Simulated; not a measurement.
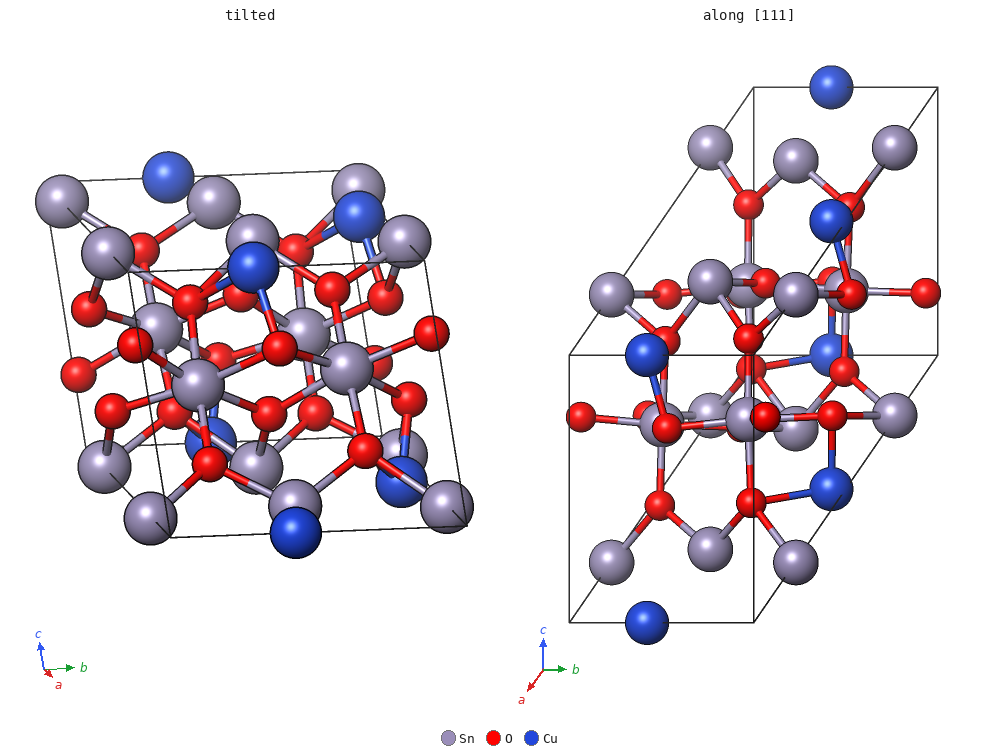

Structure drawing (ball-and-stick), viewed slightly off an axis and along [111]. One conventional unit cell is framed, with atoms on its boundary repeated.

What is this?

It has the composition CuSn4O8. The space group is C2 (No. 5); the lattice is base-centred monoclinic. Cell content: 2 Cu, 8 Sn, 16 O, that is 2 formula units. Counting atoms within bonding range gives coordination numbers of Cu 4, Sn 6 and O 3 to 4 (mean 3.5). Some metal-metal contacts may not be counted.

The structure was taken from a structure listed in the Materials Project, repeated into a supercell with a point defect put in. Later steps of the study changed the cell or its atoms. The atoms were relaxed in a fixed cell with the program, DFT PBE, scalar-relativistic, plane waves, PAW.

The PBE relaxation behind this (13 atoms in its input) took 90 s on 4 threads of Arm Neoverse V1, with a peak memory of 0.64 GiB. The host was shared, so the time is rough. The program was a development build.
